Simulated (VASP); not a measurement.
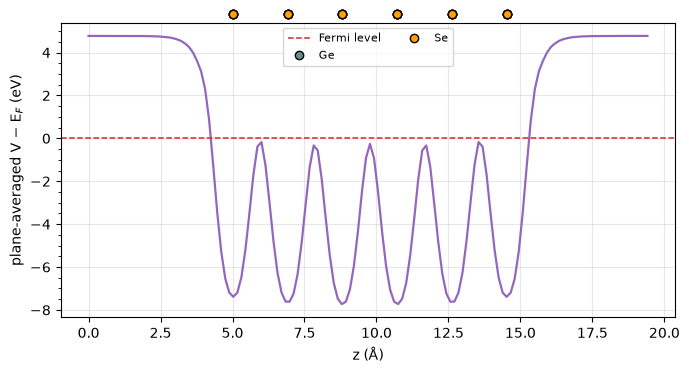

The picture shows: GeSe (slab). Plane average of the electrostatic potential energy of an electron across the slab. Circles mark the heights of the atoms.

Not relaxed (largest force 1.0 eV/Å).

Level of theory: VASP, Kohn-Sham DFT of a periodic cell, PBEsol, VASP PAW PBE potentials, recommended.

Core electrons are frozen (PAW), and the valence fields are smoothed inside the atomic spheres.

```xyz
24
Lattice="4.3800 0.0000 0.0000 0.0000 10.7900 0.0000 0.0000 0.0000 19.5500" Properties=species:S:1:pos:R:3 pbc="T T T"
Ge    3.9157    1.3056    4.9999
Ge    2.6543    6.7006    4.9999
Ge    3.9157    1.3056    8.8200
Ge    2.6543    6.7006    8.8200
Ge    1.7257    4.0894    6.9099
Ge    0.4643    9.4844    6.9099
Ge    3.9157    1.3056   12.6401
Ge    2.6543    6.7006   12.6401
Ge    1.7257    4.0894   10.7300
Ge    0.4643    9.4844   10.7300
Ge    1.7257    4.0894   14.5501
Ge    0.4643    9.4844   14.5501
Se    2.1769    9.1931    4.9999
Se    0.0131    3.7981    4.9999
Se    2.1769    9.1931    8.8200
Se    0.0131    3.7981    8.8200
Se    4.3669    6.9919    6.9099
Se    2.2031    1.5969    6.9099
Se    2.1769    9.1931   12.6401
Se    0.0131    3.7981   12.6401
Se    4.3669    6.9919   10.7300
Se    2.2031    1.5969   10.7300
Se    4.3669    6.9919   14.5501
Se    2.2031    1.5969   14.5501
```

> How far above the Fermi level of the calculation is the vacuum level?

4.8 eV. The slab has a gap, so where the Fermi level lies in it, or at its edge, is a convention, and this isn't a work function in the metallic sense.

> How thick is the slab, and how wide the vacuum?

The outermost nuclei are 9.6 Å apart, in 6 atomic planes; the rest of the cell's height, 10.0 Å, is vacuum.

Time and hardware: the VASP run behind this took 4.3 min on 8 MPI ranks of Intel Xeon 6975P-C (Granite Rapids). The command was `mpirun -np 8 vasp_std > vasp.out`. The host was shared with other jobs.
